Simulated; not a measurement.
A periodic structure is given below.

```cif
data_structure
_symmetry_space_group_name_H-M 'P 1'
_symmetry_Int_Tables_number 1
_cell_length_a 3.9492
_cell_length_b 3.9492
_cell_length_c 3.7038
_cell_angle_alpha 90.000
_cell_angle_beta 90.000
_cell_angle_gamma 120.000
_cell_volume 50.03
loop_
_atom_site_label
_atom_site_type_symbol
_atom_site_fract_x
_atom_site_fract_y
_atom_site_fract_z
_atom_site_occupancy
Y1 Y 0.00000 0.00000 0.00000 1
H1 H 0.33333 0.66667 0.00000 1
Se1 Se 0.66667 0.33333 0.50000 1
```

**Say what kind of structure these coordinates give.**

It has the composition YHSe. Space group: P-6m2 (No. 187). Lattice: primitive hexagonal. It has 3 atoms to the cell (1 Y, 1 H, 1 Se). Y is surrounded by six Se and three H (2.94 Å to Se, 2.28 Å to H). Around each H lie three Y in a trigonal planar arrangement at 2.28 Å. Se is coordinated by six Y in a trigonal prismatic arrangement at 2.94 Å. The bonds build a three-dimensional framework.

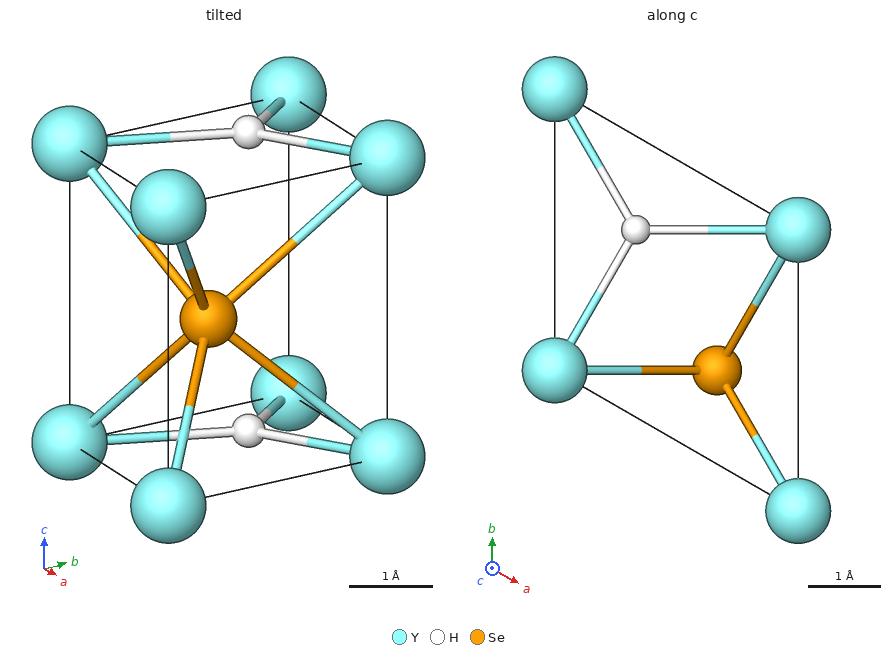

An orthographic ball-and-stick view of the structure, slightly off an axis and along the c axis. The conventional unit cell is outlined; an atom on or near a face, edge or corner is repeated at each equivalent position.

The structure was taken from a structure listed in the Materials Project. The cell was then strained or its atoms displaced on purpose. The program was used for an electronic-structure calculation on it.

The PBE single point behind this (3 atoms in its input) took 2.4 s on one thread (processor not recorded). The program was a development build.
